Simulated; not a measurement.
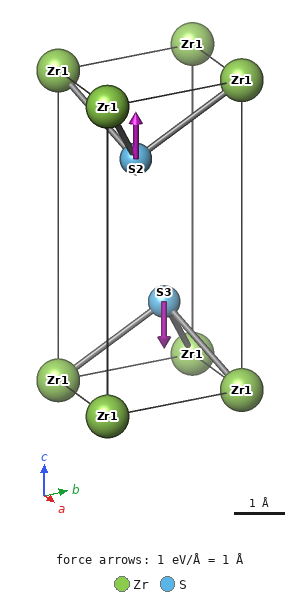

A changed version of a symmetric starting cell of ZrS₂ (made from another compound by putting Zr in place of Hf), with the computed forces as purple arrows. Besides, all lengths are scaled by +4.5 % (volume +14.1 %). A ball-and-stick model of the cell of the calculation, seen slightly off an axis.

These are results of an electronic-structure code, DFT PBE, scalar-relativistic, plane waves, PAW, not measurements. Set-up: plane-wave cutoff 420 eV; k-point mesh 9 × 9 × 4; occupations gaussian; smearing width 0.02 eV; no spin polarisation.

How do the forces relate to the distortion?

The atoms keep their fractional coordinates. No relaxation follows. The starting cell wasn't computed here and needn't be at equilibrium, so the pressure needn't be due to the change alone. Near-neighbour distances before and after: S–Zr 2.541 → 2.656 Å. The space group stays P-3m1 (No. 164). The pressure is −6.6 GPa (not all of it need come from the change, since the unchanged cell can be under pressure at this level too). The principal stresses (compression positive) are −5.5 GPa along c and −7.2 GPa across it. The largest forces, 0.97 eV/Å, act on S2 and S3; on S2 it points along +c.

The PBE single point behind this (3 atoms in its input) needed 4.4 s of wall time on one thread (processor not recorded). The program was a development build.
